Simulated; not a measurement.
# Calculations on OsO2

**1. Relaxation**

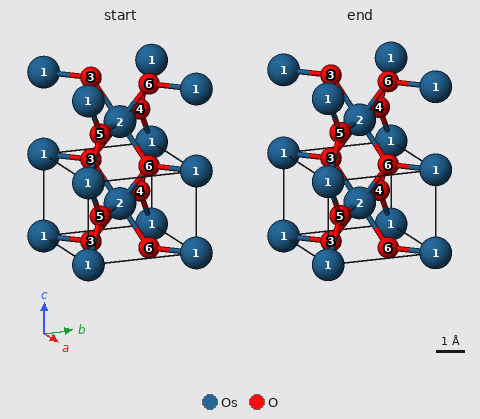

The structure of crystalline OsO$_{2}$ (set up in P4_2/mnm) before (left) and after (right) a relaxation, at one scale.

A ball-and-stick model of the cell of the calculation, repeated 1 × 1 × 2 with one cell outlined, seen slightly off an axis.

Case: relaxed at 60 GPa.

Level of theory: DFT PBE, scalar-relativistic, plane waves, PAW. Set-up: plane-wave cutoff 420 eV; k-point mesh 8 × 8 × 12; occupations gaussian; smearing width 0.1 eV; target pressure 60 GPa; no spin polarisation; cell and atoms relaxed; force threshold 0.008 eV/Å; at most 50 steps.

> What changed between the two?

After 3 accepted moves (5 points after the start) the energy has fallen by 18.7 meV per atom. With the target pressure of 60 GPa, the enthalpy E + pV changes by −3.9 meV per atom. The largest force component goes from 0.026 to 0.0013 eV/Å. The pressure goes from 64.14 to 60.00 GPa. The SCF was repeated twice at an unchanged geometry on a basis and grid sized afresh for the cell, which shifted the energy by 0.3 meV per atom at most. The largest moves relative to the cell, 0.010 Å, are those of O3, O4, O5 and O6. O4 goes along [−1 1 0]. Os stays in place. Cell: a = b 4.243 → 4.224 Å (−0.5 %), c 3.088 → 3.130 Å (+1.4 %). Volume +0.4 %. Some distances before and after: Os1–O4 1.920 → 1.928 Å. The space group stays P4_2/mnm (No. 136).

**2. Relaxation**

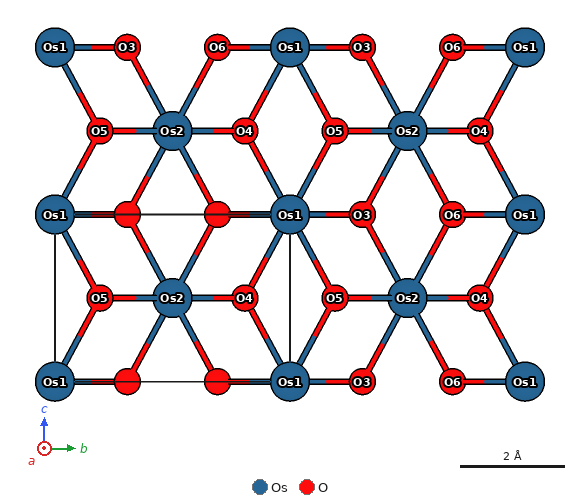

This is the input geometry for a relaxation of solid OsO2 (set up in P4_2/mnm). A ball-and-stick model of the cell of the calculation, repeated 1 × 2 × 2 with one cell outlined, seen along the a axis.

Case: relaxed at -3 GPa.

These are results of DFT PBE, scalar-relativistic, plane waves, PAW, not measurements.

Input file:
```yaml
crystal:
  lattice:
    - [4.5516605948, 0.0, 0.0]
    - [0.0, 4.5516605948, 0.0]
    - [0.0, 0.0, 3.2360217656]
  atoms:
    - { symbol: Os, position: [0.0, 0.0, 0.0] }
    - { symbol: Os, position: [0.5, 0.5, 0.5] }
    - { symbol: O, position: [0.3081866464, 0.3081866464, 0.0] }
    - { symbol: O, position: [0.1918133536, 0.8081866464, 0.5] }
    - { symbol: O, position: [0.8081866464, 0.1918133536, 0.5] }
    - { symbol: O, position: [0.6918133536, 0.6918133536, 0.0] }
basis:
  ecutwfc: 420
kpoints:
  mp_grid: { grid: [8, 8, 12] }
hamiltonian:
  xc: pbe
scf:
  occupations: { method: gaussian, width: 0.1 }
output:
  forces: true
  stress: true
  eigenvalues: true
relax:
  adjacent_minimum: "off"
  f_tol: 0.008
  max_steps: 50
  cell: { stress_tol: 0.08, p_target: -3.0 }
```

Question: What does the optimiser find from here?

Answer: No atom moves by more than 0.005 Å relative to the cell. Cell: a = b 4.552 → 4.530 Å (−0.5 %), c 3.236 → 3.211 Å (−0.8 %). Volume −1.7 %. Some distances before and after: Os1–O4 2.035 → 2.022 Å, Os1–O3 1.984 → 1.974 Å. The space group stays P4_2/mnm (No. 136). The energy falls by 39.3 meV per cell of the calculation in 4 accepted moves (6 points after the start). With the target pressure of -3 GPa, the enthalpy E + pV changes by −17.9 meV per cell of the calculation. Largest force component: 0.01 eV/Å at the start, 0.0047 eV/Å at the end. Pressure: −7.66 GPa at the start and −2.98 GPa at the end. The SCF was repeated twice at an unchanged geometry on a basis and grid sized afresh for the cell, which shifted the energy by 4.5 meV per cell of the calculation at most. The run took about 70 core-seconds on a shared host.

History of the run:

```csv
step,"E − E(0), meV/atom","largest force component, eV/Å","pressure, GPa","volume, Å³/atom",note
0,0.00,0.0105,-7.66,11.174,
1,-7.16,0.0190,-2.88,10.988,
2,-7.24,0.0018,-2.97,10.987,
3,-7.19,0.0023,-3.00,10.989,
4,-6.44,0.0024,-3.13,10.989,"same geometry, new basis"
5,-6.58,0.0047,-2.97,10.983,
6,-6.55,0.0047,-2.98,10.983,"same geometry, new basis"
```

**3. A change**

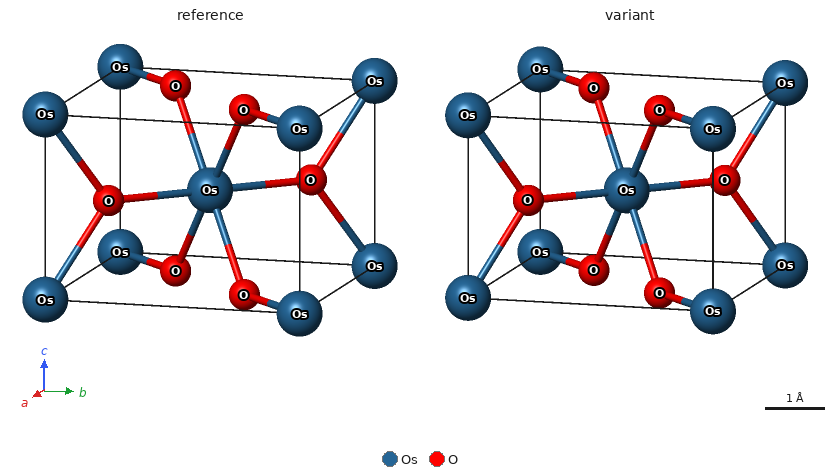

Left: a crystal of OsO$_{2}$ (set up in P4_2/mnm). Right: the same structure after one change, at the same scale. Style: ball-and-stick. Shown: the cell of the calculation, slightly off an axis.

Method: DFT PBE, scalar-relativistic, plane waves, PAW. (plane-wave cutoff 420 eV; k-point mesh 8 × 8 × 12; occupations gaussian; smearing width 0.1 eV; no spin polarisation)

The crystal is put under a hydrostatic pressure of 30 GPa. Cell and atoms are relaxed at that pressure.

Q: And its effect?

A: The volume changes by −8.5 %, with a = b 4.509 → 4.343 Å (−3.7 %), c 3.206 → 3.160 Å (−1.4 %). The largest moves relative to the cell, 0.010 Å, are those of O atoms. Os stays in place. Some distances before and after: O–Os 1.965 → 1.903 Å, O–Os 2.016 → 1.965 Å. The space group stays P4_2/mnm (No. 136). The energy rises by 79.8 meV per atom. Pressure: 0.0 GPa before, 30.0 GPa after.

Hardware used for the timed runs behind this: one thread of Arm Neoverse V2 (where recorded). Some machines were shared, and the program was a development build.
